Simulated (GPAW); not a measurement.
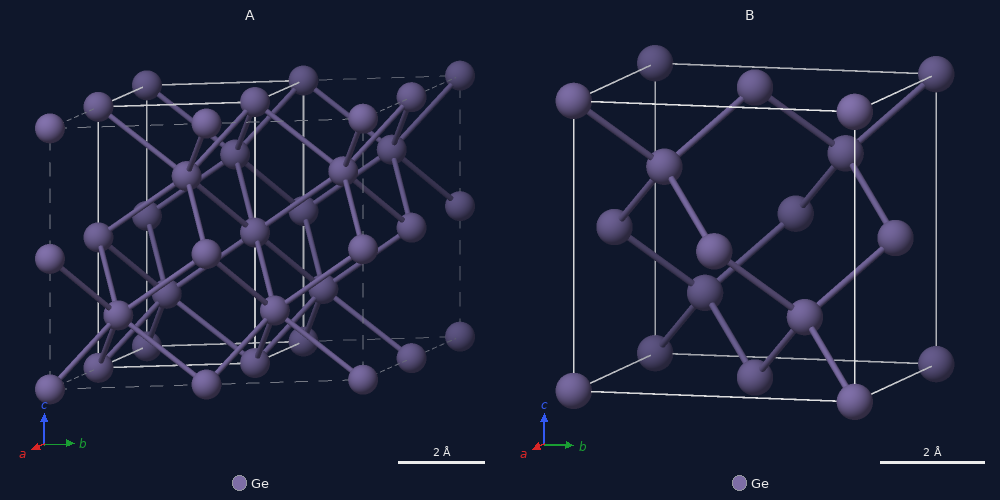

Two structures of Ge, each relaxed (cell and atoms) at zero pressure; conventional cells in solid outline, small ones repeated, each panel with its own scale. Alike in all runs: GPAW 26.7.0; functional PBEsol; dispersion D3; potentials PAW data sets generated in the run's folder for this functional; cutoff 600 eV; occupations fermi-dirac, width 0.05 eV; no spin polarisation; no spin-orbit coupling.

Question: Name the structure in each panel.

Answer: A: 4 atoms a cell on a primitive hexagonal lattice, P6₃/mmc; B: diamond, Fd-3m.

Question: Which of these is lowest in energy, and how far above it do the others lie?

Answer: B, then A (+153 meV/atom), static energies at zero smearing.

Question: Could pressure favour another of these structures?

Answer: A is denser (19.1 against 22.7 Å³/atom), so pressure favours it. Setting PΔV equal to ΔE at fixed volumes gives a first estimate of 6.8 GPa for the crossing; compression of both forms, other phases and heat would move it.

Question: Collect the results in a table.

Answer:
| panel | space group | E − E(lowest) (meV/atom) | volume (Å³/atom) |
| --- | --- | --- | --- |
| B | Fd-3m | 0 | 22.7 |
| A | P6₃/mmc | 153 | 19.1 |

The starts are database entries or structure types tried for this composition, and the most stable form need not be among them.

Caveat: the grids may change between steps.

Of two timed runs behind this (PBEsol+D3 cell relaxation; inputs of 2 to 4 atoms), the shorter needed 52 s of wall time and the longer 8.7 min, on one thread of Arm Neoverse V2 or Intel Xeon at 2.5 GHz (Skylake/Cascade Lake). The hosts were shared, so the times are rough.
